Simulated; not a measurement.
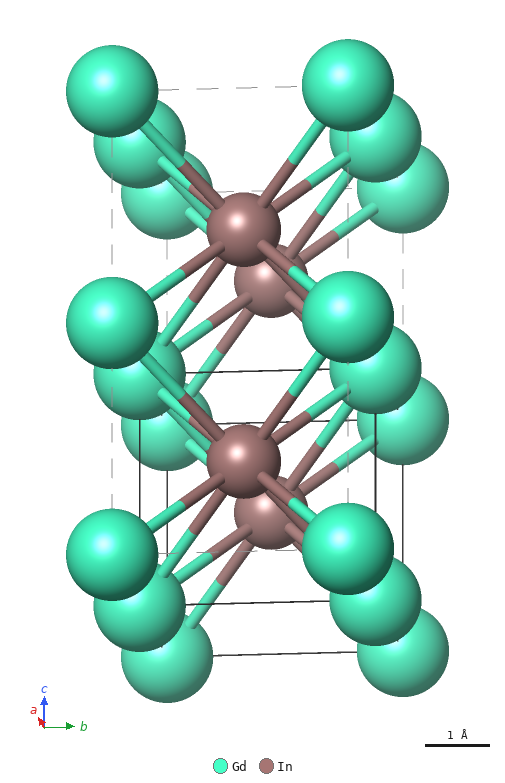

The crystal in a ball-and-stick representation, seen from a general direction. 2×1×2 cells are drawn; the solid outline is the conventional unit cell.

Summary of the structure:

The stoichiometry is GdIn. The space group is Pm-3m (No. 221); the lattice is primitive cubic. Prototype: caesium chloride (CsCl, B2) type. One cell contains 1 Gd, 1 In, 2 atoms in all. Each Gd has eight In in a cubic arrangement at about 3.2 Å. Each In atom has eight Gd in a cubic arrangement at about 3.2 Å around it. The bonds build a three-dimensional framework.

Starting structure: a structure as deposited in the Crystallography Open Database. The cell was then strained or its atoms displaced on purpose. It went into a calculation with the program.

The run behind this (2 atoms in its input) took 13 s (wall time) on one thread of Arm Neoverse V1, with a peak memory of 0.44 GiB. The host was shared with other jobs. The program was a development build.
